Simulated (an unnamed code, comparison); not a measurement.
System: CuMnAs (orthorhombic), space group Pnma (No. 62).

Calculation (unnamed code): density functional and related methods for the ideal system with static nuclei, beside a published experiment.

| setting | value |
| --- | --- |
| method | PBE |
| wave cutoff | 420 eV |
| k mesh | 6x10x6 |

The measurement: single-crystal X-ray diffraction; bulk crystal.

What does the calculation give for the comparison of calculated and measured values of the lattice constant? The cases: a; b; c.

The mean deviation, computed less measured, is −0.084 Å and the mean absolute deviation 0.084 Å; every computed value is too low. The largest miss is that of a: 6.436 computed against 6.598 Å measured. The values, computed (measured): a 6.436 (6.598); b 3.796 (3.861); c 7.276 (7.301).

```tsv
value	computed lattice constant (Å)	measured
a	6.436	6.598
b	3.796	3.861
c	7.276	7.301
```

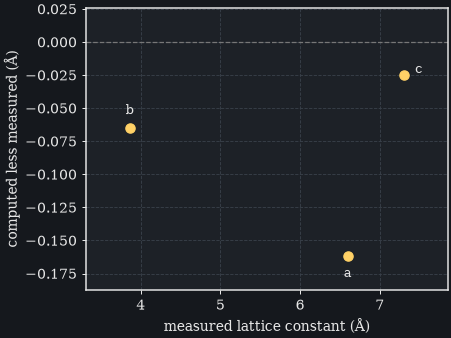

The deviations are plotted against the measured values.

Note: about the measurement of c: printed uncertainty is far smaller than for a and b, possibly a misprint; same axis in the same Pnma setting; only the printed uncertainty is suspect, not the value.

Notes kept with the whole set of runs made for this paper; some concern runs or levels that aren't shown here:
- the PBE run may lie on a higher electronic state than the lowest, so its differences and fits are less sure
- the r2SCAN run may lie on a higher electronic state than the lowest, so its differences and fits are less sure
- Runs in an order other than the parallel one start from the cell relaxed with parallel moments.
- Several PBE runs start on purpose from the saved state of the run before and warn of a different spin seed; their moments stay within 0.005 μB of the ground state's.
- Several r2SCAN runs start on purpose from the saved state of the run before and warn of a different spin seed; their moments stay within 0.005 μB of the ground state's.
- the start cell is a database cell that was itself relaxed by computation, not a measured one; it is no yardstick for the cells computed here.

Wall-clock times with 12 atoms in the input, where recorded: PBE cell relaxation, 5.6 min on 8 threads of AMD EPYC 9R14 (Zen 4); r2SCAN cell relaxation, 12 min on 8 threads of Intel Xeon Platinum 8259CL (Skylake/Cascade Lake). Launch command: `dft run input.yaml --threads 8 --pin off --max-ram 22528MiB --backend cpu --events-out ev --progress --plain --runs-dir out`. Each time covers all that its run computed. The hosts were shared with other jobs. The unnamed code was a development build.
